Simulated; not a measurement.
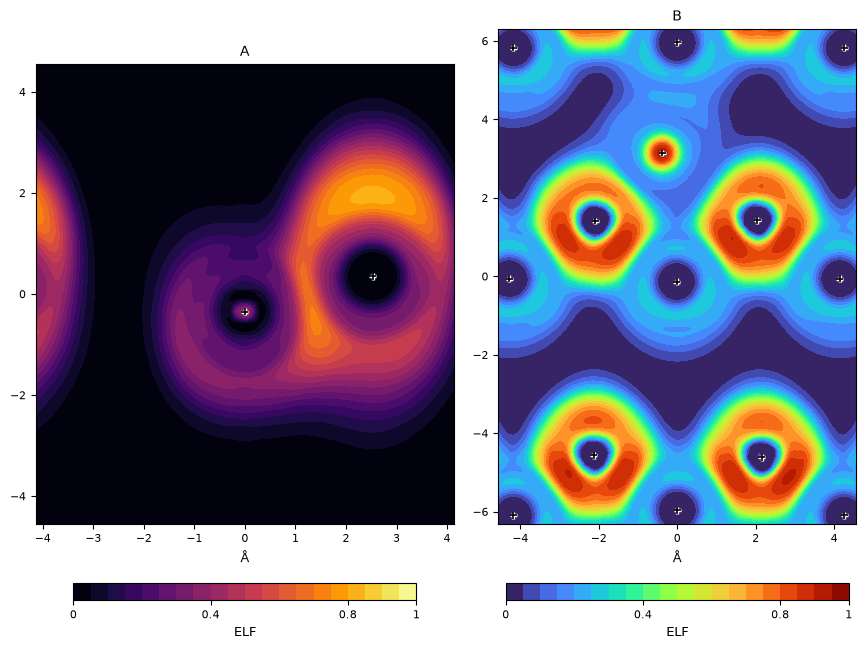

The electron localisation function of 2 systems, each on a plane through atoms (crosses mark nuclei in the plane).

Method: DFT PBE, scalar-relativistic, plane waves, PAW.

System 1: GaSb (slab), the (110) plane of the calculation cell, a cut from vacuum to vacuum. 

```yaml
crystal:
  lattice:
    - [4.37573, 0.00000, 0.00000]
    - [-2.18786, 3.78949, 0.00000]
    - [0.00000, 0.00000, 24.87950]
  atoms:
    - { symbol: Ga, position: [0.33333, 0.66667, 0.35859] }
    - { symbol: Sb, position: [0.66667, 0.33333, 0.38659] }
```

System 2: In8CuP8 (cell charge +1, with a compensating background) (cell with a defect), the (11̄0) plane of the calculation cell. Computed without spin polarisation.

**Match each panel to its system.**

Panel A is system 1, GaSb: the plane holds Ga and Sb. Ga–Sb (2.62 Å): the ELF peaks at about 0.70 between the atoms. Panel B is system 2, In8CuP8: the plane holds In, P and Cu. Cu–P (2.43 Å): the ELF peaks at about 0.75 in the valence shell of P, 0.9 Å from its nucleus, and is about 0.40 at the midpoint.

Wall times: PBE cell relaxation (2 atoms), 5.8 s on 4 threads of Arm Neoverse V1; PBE relaxation (17 atoms), 13 min on 4 threads of Arm Neoverse N1. This isn't a like-for-like benchmark. The hosts were shared, so the times are rough. The program was a development build.
